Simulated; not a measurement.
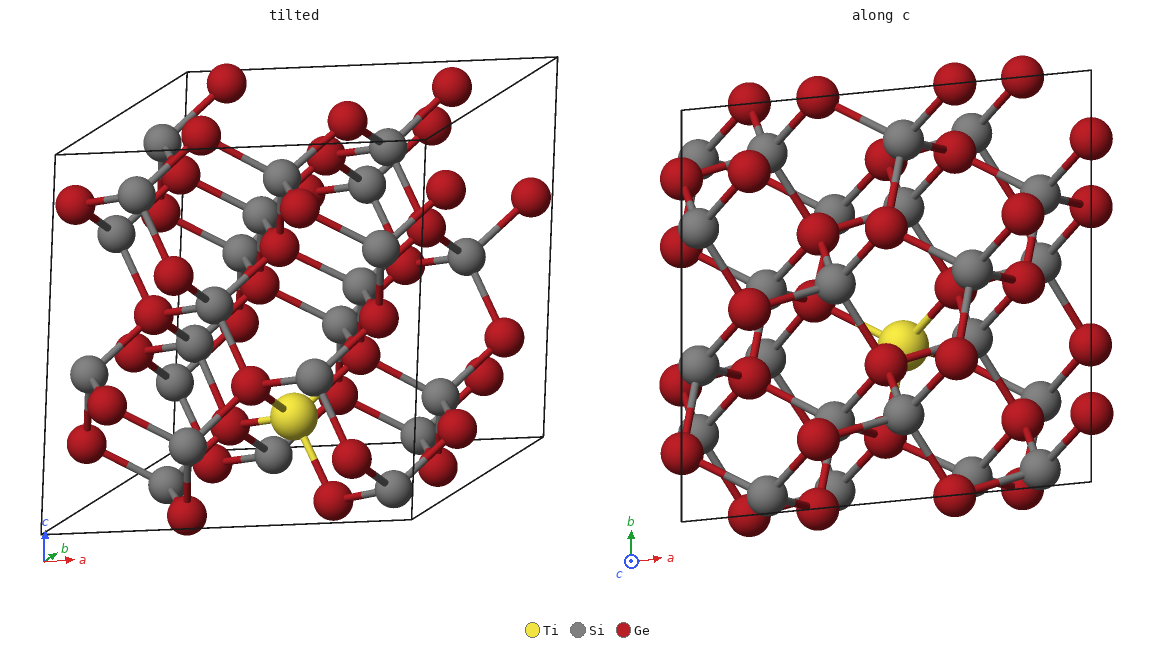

The image is a ball-and-stick drawing of a crystal, viewed slightly off an axis and along the c axis. Atoms at the boundary of the simulation cell (the box) are drawn once for each face, edge or corner they touch.

What is this?

The stoichiometry is TiSi$_{23}$Ge$_{24}$. It is rhombohedral (trigonal R), space group R3 (No. 146). The cell has 48 atoms, namely 1 Ti, 23 Si, 24 Ge. With all contacts inside bonding distance counted, the coordination numbers are Ti 4, Si 4 and Ge 4.

Its origin is a structure listed in the Materials Project, repeated into a supercell with a point defect put in. Earlier steps of the study may have refined or changed the cell and positions. It was set up as input for a calculation with the program.
